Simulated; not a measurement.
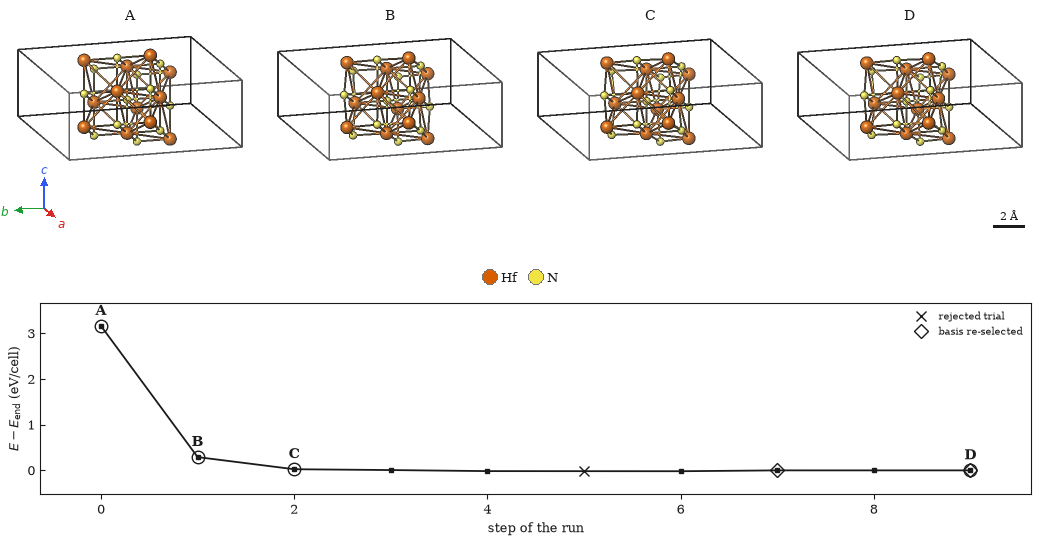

Frames of a relaxation of a wire of composition HfN, marked on the history of the run. A ball-and-stick model of the cell of the calculation, with the vacuum cut short, seen from a free direction.

Case: wire along [0 0 1], 16 atoms a period.

Computed with DFT PBEsol, scalar-relativistic, plane waves, PAW.

The input:
```yaml
crystal:
  lattice:
    - [13.5, 0.0, 0.0]
    - [0.0, 13.8, 0.0]
    - [0.0, 0.0, 4.5017418696]
  atoms:
    - { symbol: Hf, position: [0.5, 0.5, 0.0] }
    - { symbol: "N", position: [0.3332688196, 0.5, 0.0] }
    - { symbol: "N", position: [0.6667311804, 0.5, 0.0] }
    - { symbol: Hf, position: [0.5, 0.3368934105, 0.5] }
    - { symbol: Hf, position: [0.5, 0.6631065895, 0.5] }
    - { symbol: "N", position: [0.3332688196, 0.3368934105, 0.5] }
    - { symbol: "N", position: [0.3332688196, 0.6631065895, 0.5] }
    - { symbol: "N", position: [0.6667311804, 0.3368934105, 0.5] }
    - { symbol: Hf, position: [0.3332688196, 0.5, 0.5] }
    - { symbol: Hf, position: [0.6667311804, 0.5, 0.5] }
    - { symbol: "N", position: [0.5, 0.5, 0.5] }
    - { symbol: Hf, position: [0.3332688196, 0.3368934105, 0.0] }
    - { symbol: Hf, position: [0.3332688196, 0.6631065895, 0.0] }
    - { symbol: Hf, position: [0.6667311804, 0.3368934105, 0.0] }
    - { symbol: "N", position: [0.5, 0.3368934105, 0.0] }
    - { symbol: "N", position: [0.5, 0.6631065895, 0.0] }
basis:
  ecutwfc: 420
kpoints:
  mp_grid: { grid: [1, 1, 12] }
hamiltonian:
  xc: pbesol
scf:
  occupations: { method: gaussian, width: 0.05 }
output:
  forces: true
  stress: true
  eigenvalues: true
  populations: true
  write_density: true
  write_potential: true
  elf: true
  volumetric_format: npy
relax:
  adjacent_minimum: "off"
  f_tol: 0.02
  max_steps: 45
  cell: { fix: [a, b, alpha, beta, gamma], stress_tol: 0.03 }
```

Command:
```bash
dft run input.yaml --threads 4 --pin off --max-ram 11264MiB --backend cpu --events-out ev --progress --plain --runs-dir out
```

### Describe the path.

Hf12 moves most relative to the structure's centre: 0.23 Å. By element the largest moves are Hf 0.23 Å, N 0.22 Å. Along the periodic axis the drawn cell goes c 4.502 → 4.317 Å (−4.1 %). Among the contacts that change: Hf13–N16 2.251 → 2.049 Å, Hf1–N15 2.251 → 2.439 Å, Hf4–Hf12 3.183 → 2.995 Å, Hf4–Hf14 3.183 → 3.006 Å. Bond angles that change, for instance: Hf4–N15–Hf4 180.0° → 167.5°, Hf10–N3–Hf10 180.0° → 169.3°, Hf14–N8–Hf14 180.0° → 170.2°. The energy falls by 3.163 eV per cell of the calculation in 6 accepted moves (9 points after the start). The largest force component goes from 2.8 to 0.0036 eV/Å. The line search rejected the trial step at point 5 of the run, counted from 0. The SCF was repeated twice at an unchanged geometry on a basis and grid sized afresh for the cell, which shifted the energy by 18.9 meV per cell of the calculation at most. Energy changes below include the shifts from bases selected anew. From step 0 to 1: Hf atoms move most (0.20 Å), energy −2.872 eV per cell of the calculation. From step 1 to 2: N atoms move most (0.14 Å), energy −0.266 eV per cell of the calculation. From step 2 to 9: N11 moves most (0.04 Å), energy −25.2 meV per cell of the calculation.

Limits of the set-up: the k-point mesh may be coarse for a cell with partly filled bands.

Cost: a run of the PBEsol cell relaxation behind this (16 atoms in its input) needed 2.9 min (wall time) on 4 threads of Intel Xeon 6975P-C (Granite Rapids), with a peak memory of 2.7 GiB. The host was shared with other jobs. The program was a development build.
